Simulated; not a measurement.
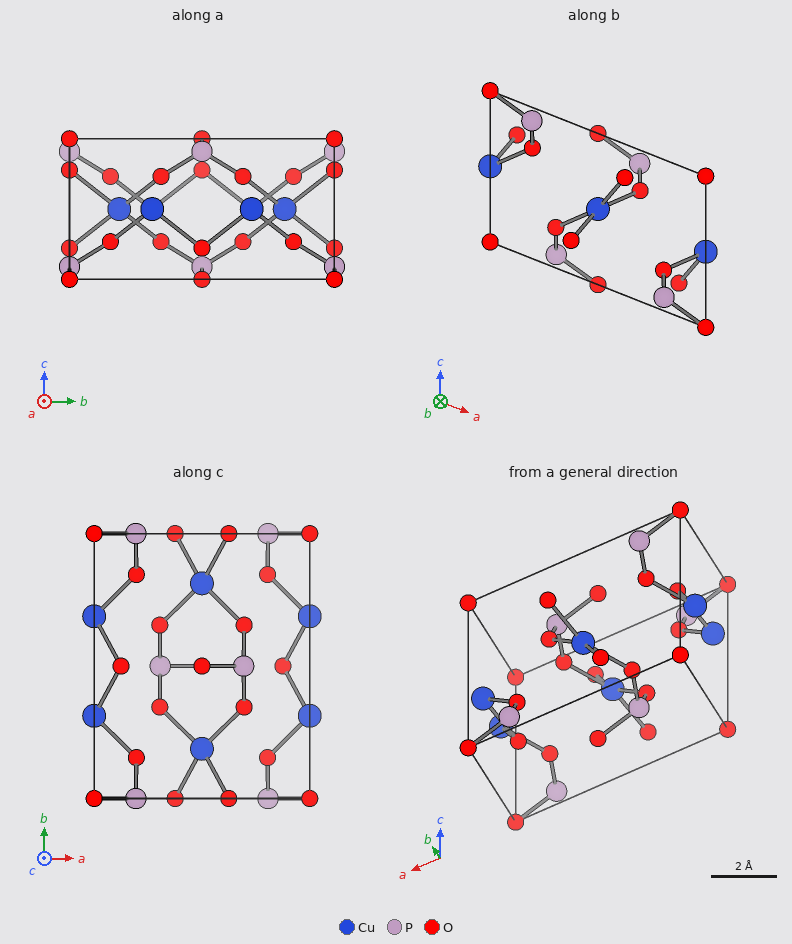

The crystal in a ball-and-stick representation, seen along the a axis, along the b axis, along the c axis and from a general direction. The conventional unit cell is drawn as a box.

Count the atoms and give the formula.

Answer. Cu$_{2}$P$_{2}$O$_{7}$. The cell holds 4 Cu, 4 P, 14 O, counting shared atoms by their share.

Which Bravais lattice does it have?

Answer. Base-centred monoclinic.

How many neighbours does Cu have, and of what kind?

Answer. Each Cu has four O in a distorted square planar arrangement at about 1.9 to 2.0 Å.

How do the bonded atoms link up through the crystal?

Answer. The bonds build a three-dimensional framework.

Its origin is a structure as deposited in the Crystallography Open Database. The geometry comes from a coarse first relaxation with DFT PBE, scalar-relativistic, plane waves, PAW.

The PBE cell relaxation behind this (11 atoms in its input) took 40 s of wall time on 4 threads of Intel Xeon 6975P-C (Granite Rapids), with a peak memory of 0.79 GiB. The host was shared, and the program was a development build.
